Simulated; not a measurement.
The coordinates of a crystal:

```cif
data_structure
_symmetry_space_group_name_H-M 'P 1'
_symmetry_Int_Tables_number 1
_cell_length_a 3.1265
_cell_length_b 3.1265
_cell_length_c 25.2111
_cell_angle_alpha 90.000
_cell_angle_beta 90.000
_cell_angle_gamma 120.000
_cell_volume 213.42
loop_
_atom_site_label
_atom_site_type_symbol
_atom_site_fract_x
_atom_site_fract_y
_atom_site_fract_z
_atom_site_occupancy
N1 N 0.66667 0.33333 0.30792 1
Nb1 Nb 0.00000 0.00000 0.34360 1
N2 N 0.33333 0.66667 0.39760 1
Nb2 Nb 0.66667 0.33333 0.44868 1
N3 N 0.00000 0.00000 0.50000 1
Nb3 Nb 0.33333 0.66667 0.55132 1
N4 N 0.66667 0.33333 0.60240 1
Nb4 Nb 0.00000 0.00000 0.65640 1
N5 N 0.33333 0.66667 0.69208 1
```

Q: Say what kind of structure these coordinates give.

A: It has the composition Nb4N5. Atoms per cell: 9 (4 Nb, 5 N). The Nb atoms are each bonded to six N in a distorted octahedral arrangement at 2.02 to 2.26 Å. N takes three kinds of site: 2d with three Nb in a trigonal pyramidal arrangement at 2.02 Å; 2d with six Nb in an octahedral arrangement at 2.22 to 2.26 Å; 1b with six Nb in an octahedral arrangement at 2.22 Å. Some metal-metal contacts may not be counted. The contacts within bonding distance build Nb4N5 layers parallel to (001).

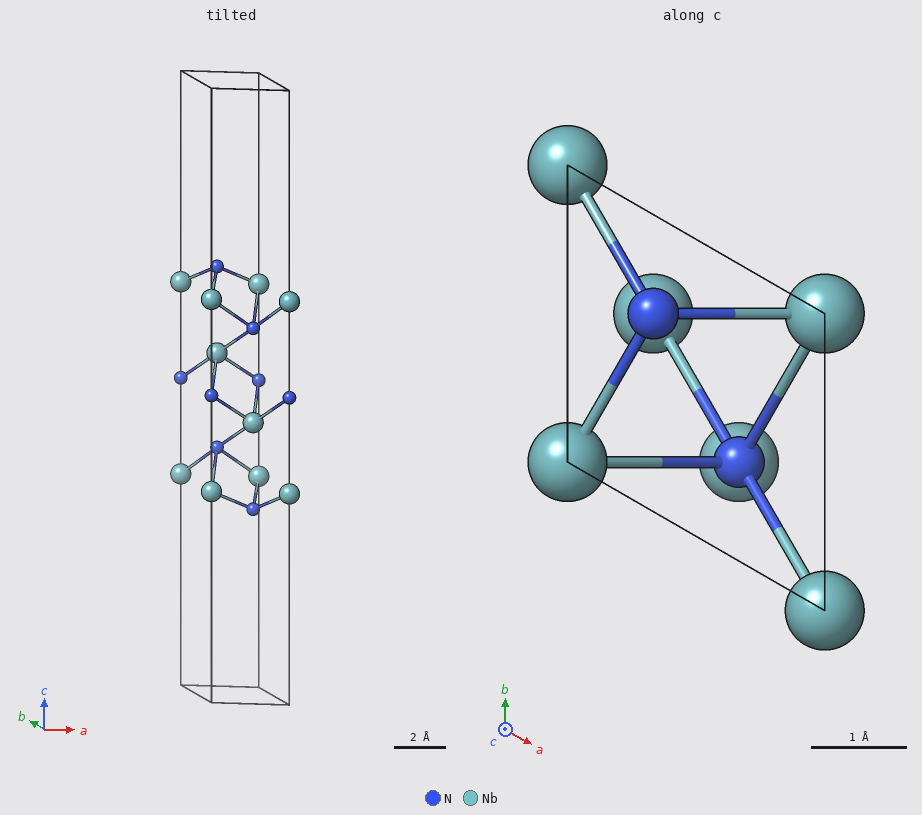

The crystal in a ball-and-stick representation, seen slightly off an axis and along the c axis. Lines trace the edges of the simulation cell.

The structure was taken from a structure based on an entry of the Crystallography Open Database, from which, or from its relaxed cell, a slab was cut. The atoms were relaxed in a fixed cell with DFT PBE, scalar-relativistic, plane waves, PAW.

Cost: the PBE relaxation behind this (9 atoms in its input) took 49 s on one thread of Intel Xeon 6975P-C (Granite Rapids), with a peak memory of 0.52 GiB. Command: `dft run input.yaml --threads 1 --pin off --max-ram 2560MiB --backend cpu --events-out ev --progress --plain --runs-dir out`. The host was shared, and the program was a development build.
